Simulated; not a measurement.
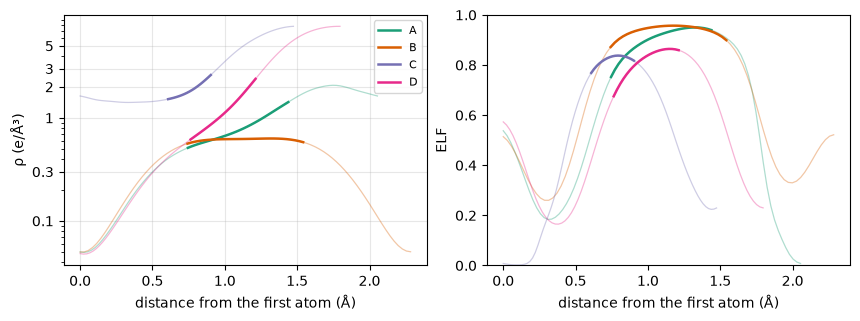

The picture shows: Si54CO2 (cell with a defect). Valence charge density (pseudo) and ELF along straight lines between neighbouring atoms. Thin, pale parts lie inside the atomic spheres.

The calculation used DFT PBE, scalar-relativistic, plane waves, PAW.

In a PAW calculation such maps are meaningful between the atoms, not at the nuclei.

Si54CO2 (cell with a defect), 57 atoms, a = 11.60 Å, b = 11.60 Å, c = 11.60 Å, α = 60.00°, β = 60.00°, γ = 60.00°.

### Which curve belongs to which contact (C–O, Si–C, Si–O and Si–Si)? The first atom named is at distance zero.

Curve A: Si–C (2.05 Å): ρ at the midpoint is about 0.69 e/Å³; the ELF peaks at about 0.95 between the atoms; localised, covalent bonding. Curve B: Si–Si (2.28 Å): ρ at the midpoint is about 0.62 e/Å³; the ELF peaks at about 0.95 between the atoms (a covalent bond). Curve C: C–O (1.47 Å): ρ is about 1.7 e/Å³ halfway; the ELF peaks at about 0.85 between the atoms; a polar covalent bond. Curve D: Si–O (1.80 Å): the density is about 0.85 e/Å³ at the midpoint; the ELF peaks at about 0.85 between the atoms, as expected for a shared but strongly polarised pair.

The PBE relaxation behind this (57 atoms in its input) took 12 min (wall time) on 4 threads of Arm Neoverse V1, with a peak memory of 4.9 GiB. Launch command: `dft run input.yaml --threads 4 --pin off --max-ram 10240MiB --backend cpu --events-out ev --progress --plain --runs-dir out`. The host was shared, so the time is rough. The program was a development build.
